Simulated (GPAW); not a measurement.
CaNi2: equilibrium volume by level of theory

**What was measured.** The equilibrium volume of CaNi2 (Fd-3m) is reported as 15.26 Å³/atom (arxiv:1204.6355). The runs below try to reproduce it.

Space group Fd-3m:1 (No. 227). a = 7.125 Å, b = 7.125 Å, c = 7.125 Å, α = 90.00°, β = 90.00°, γ = 90.00°
```
atom  site  symmetry       x       y       z
  Ni   16d      .-3m  0.3750  0.8750  0.1250
  Ca    8a      -43m  0.2500  0.2500  0.2500
```

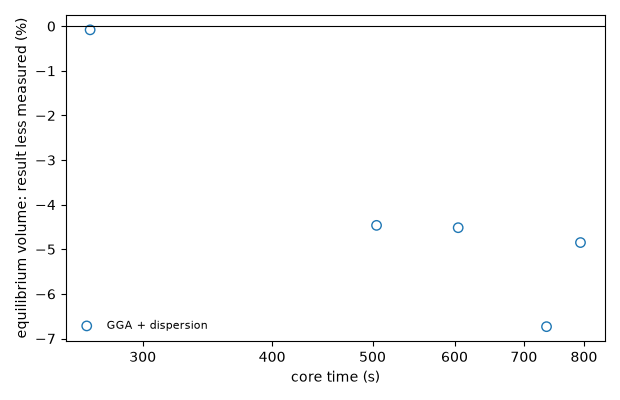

Miss against cost for the timed runs; open symbols mark coarse meshes.

```csv
rung,level,program and potentials,cutoff (eV),k mesh,smearing,core time,chip,equilibrium volume (Å³/atom),miss,notes
GGA + dispersion,BLYP+D4,"GPAW, PAW data sets generated for this functional",600,4 × 4 × 4,fermi-dirac 0.05,4.4 min,AMD EPYC 9R45 Zen 5,15.25,-0.1 %,coarse mesh; moment up to 0.00 μB a cell
GGA + dispersion,BLYP+D3(zero damping),"GPAW, PAW data sets generated for this functional",600,4 × 4 × 4,fermi-dirac 0.05,8.4 min,Intel Xeon Skylake/Cascade Lake,14.58,-4.5 %,coarse mesh; moment up to 0.00 μB a cell
GGA + dispersion,PBEsol+D4,"GPAW, PAW data sets generated for this functional",600,4 × 4 × 4,fermi-dirac 0.05,10 min,Intel Xeon Platinum 8488C Sapphire Rapids,14.57,-4.5 %,coarse mesh; moment up to 0.00 μB a cell
GGA + dispersion,PBEsol+D3(zero damping),"GPAW, PAW data sets generated for this functional",600,4 × 4 × 4,fermi-dirac 0.05,12 min,Arm Neoverse V2,14.23,-6.7 %,coarse mesh; moment up to 0.00 μB a cell
GGA + dispersion,BLYP+D3(BJ),"GPAW, PAW data sets generated for this functional",600,4 × 4 × 4,fermi-dirac 0.05,13 min,Arm Neoverse V1,14.52,-4.8 %,coarse mesh; moment up to 0.00 μB a cell
```

Times are single runs on shared hosts and different chips, so they are rough; meshes, cutoffs and the tasks' sizes weigh on the time. Task: equation of state. All rows: collinear spin, ferromagnetic start. Smearing widths are in eV. For a metal such meshes aren't converged. Meshes are those of the run's cell of 6 atoms unless a note names another. Misses use the values as printed. Runs on faulty files, with rough fits or with known faults for this quantity aren't shown. PBE isn't shown for this crystal. No row holds spin-orbit coupling.

By rung: GGA + dispersion on coarse meshes 14.23 to 15.25 (Å³/atom). Measured: 15.26 Å³/atom (arxiv:1204.6355). Closest is BLYP+D4 (-0.1 %). The runs are for a static lattice, while measurements hold temperature and zero-point motion.
